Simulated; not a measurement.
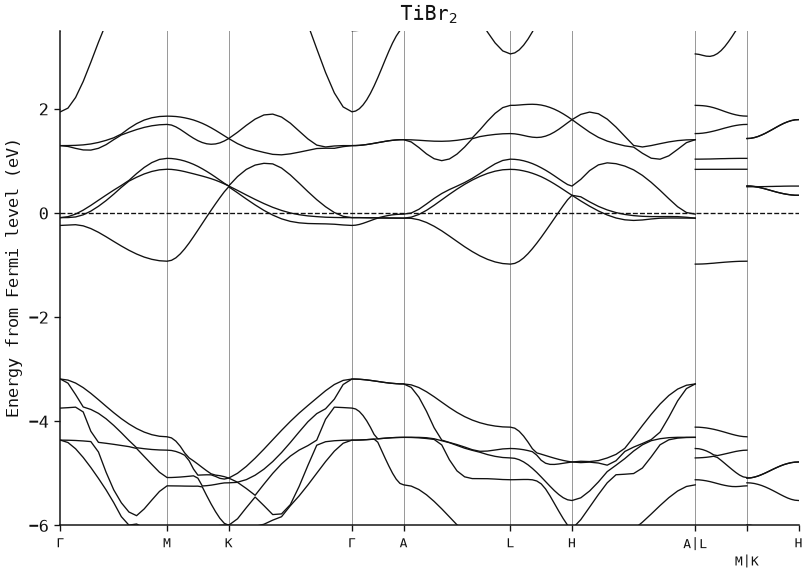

What does this figure show?

Band structure of CdI2-type TiBr2, space group P-3m1 (No. 164), 3 atoms in the cell (a = 3.629 Å, c = 6.492 Å (hexagonal axes)). PBEsol, built-in PAW, no spin polarisation, no spin-orbit coupling, 8×8×4 k mesh, 420 eV cutoff, Fermi-Dirac smearing of 0.05 eV. Energies are counted from the Fermi level.

A metal: bands cross the Fermi level along this path. At K the nearest levels lie 5.09 eV below and 0.50 eV above the Fermi level.

The cell's inner coordinates are idealised or old. Semilocal functionals often make such compounds metallic where correlation or magnetic order opens a gap, which also shifts bond lengths. The PAW data sets were made with another functional. The cell is at −4 GPa in this functional.

Run time: the PBEsol band structure behind this (3 atoms in its input) took 3.3 s on 2 threads of Intel Xeon Platinum 8488C (Sapphire Rapids), with a peak memory of 0.43 GiB. The host was shared, so the time is rough. The program was a development build.
